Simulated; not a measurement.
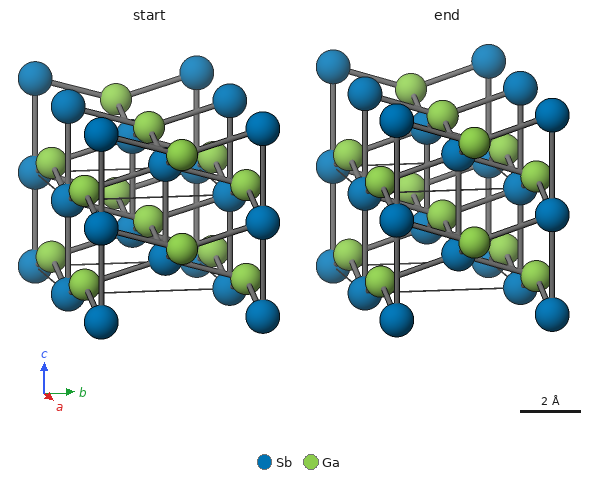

The structure of solid GaSb (set up in I-4m2) before (left) and after (right) a relaxation, at one scale.

A ball-and-stick model of the conventional cell (2 times the calculation's cell), repeated 2 × 1 × 2 with one cell outlined, seen slightly off an axis. Lengths and directions refer to the drawn axes.

The run lets cell and atoms move.

All numbers below come from an electronic-structure code, Kohn-Sham DFT of a periodic cell, HSE03, built-in PAW.

Input file:
```yaml
crystal:
  lattice:
    - [-2.753434, 2.753434, 1.590707]
    - [2.753434, -2.753434, 1.590707]
    - [2.753434, 2.753434, -1.590707]
  atoms:
    - { symbol: Sb, position: [0.0, 0.0, 0.0] }
    - { symbol: Ga, position: [0.75, 0.25, 0.5] }
hamiltonian:
  xc: { exchange: pbe, correlation: pbe, exx: { coeff: 0.25, omega: 0.3 } }
  pseudopotentials: { kind: paw }
kpoints:
  mp_grid: { grid: [5, 5, 5] }
scf:
  occupations: { method: fermi_dirac, width: 0.05 }
output:
  forces: true
  stress: true
  eigenvalues: true
relax:
  f_tol: 0.01
  max_steps: 40
  cell: { stress_tol: 0.05 }
```

What changed between the two?

Answer. After 9 accepted moves (10 points after the start) the energy has fallen by 17.8 meV per atom. All forces vanish by symmetry, so only the cell relaxes. The pressure goes from −1.35 to −0.01 GPa. The SCF was repeated once at an unchanged geometry on a basis and grid sized afresh for the cell, which shifted the energy by 0.2 meV per atom at most. The atoms keep their places relative to the cell (all moves are under 0.005 Å). Cell: a = b 5.507 → 5.299 Å (−3.8 %), c 3.181 → 3.380 Å (+6.2 %). Volume −1.6 %. Some distances before and after: Sb–Sb 3.181 → 3.380 Å, Ga–Sb 2.866 → 2.781 Å. Among the angles between lasting bonds that change: Ga–Sb–Ga 147.8° → 144.6°, Sb–Ga–Sb 147.8° → 144.6°. The space group stays I-4m2 (No. 119).

Run time: the HSE03 cell relaxation behind this (2 atoms in its input) took 2 min of wall time on one NVIDIA H100 GPU, with 2 threads of AMD EPYC 7R13 (Zen 3). The host was shared with other jobs. The program was a development build.
